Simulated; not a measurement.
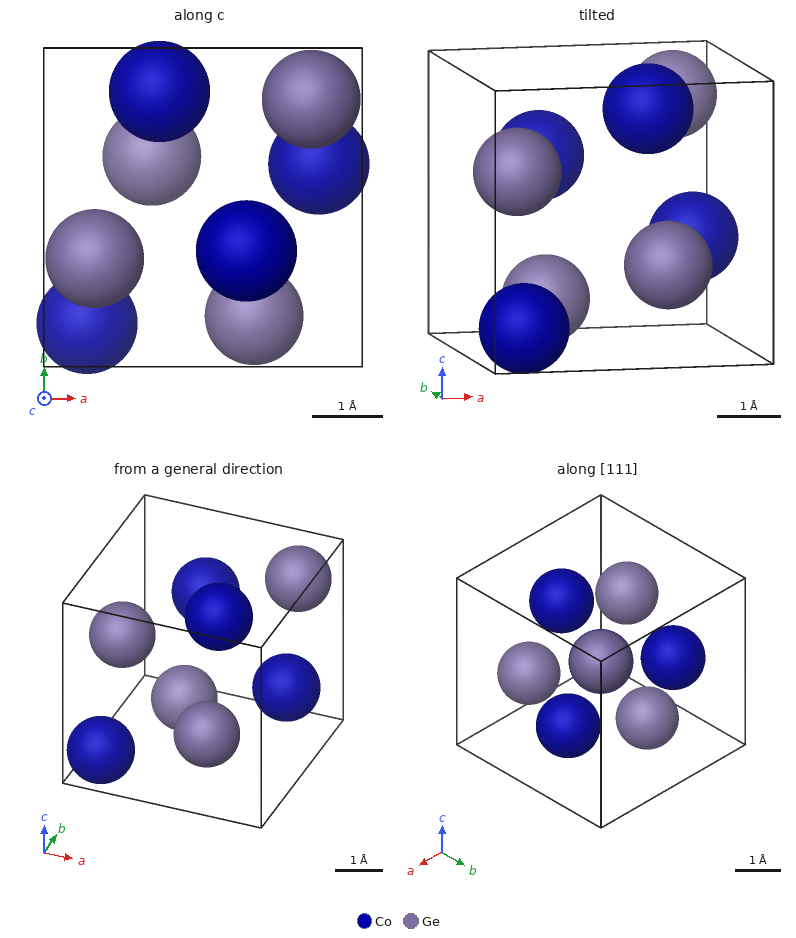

Crystal structure, spheres-only style, seen along the c axis, slightly off an axis, from a general direction and along [111]. The frame is the conventional unit cell; atoms at its boundary are shown with their periodic copies.

Size of the cell: a = 4.58 Å, b = 4.58 Å, c = 4.58 Å, α = 90.00°, β = 90.00°, γ = 90.00°.

Question: Count the atoms and give the formula.

Answer: CoGe. The cell holds 4 Co, 4 Ge, counting shared atoms by their share.

Question: Give the space group.

Answer: P2_13 (No. 198), with Co on 4a and Ge on 4a.

It goes back to a structure listed in the Materials Project. What is shown is the relaxed result from DFT r2SCAN, scalar-relativistic, plane waves, PAW.

Timing: a run of the r2SCAN cell relaxation behind this needed 6.3 min of wall time on 2 threads of Intel Xeon Platinum 8375C (Ice Lake). Shared host; development build.
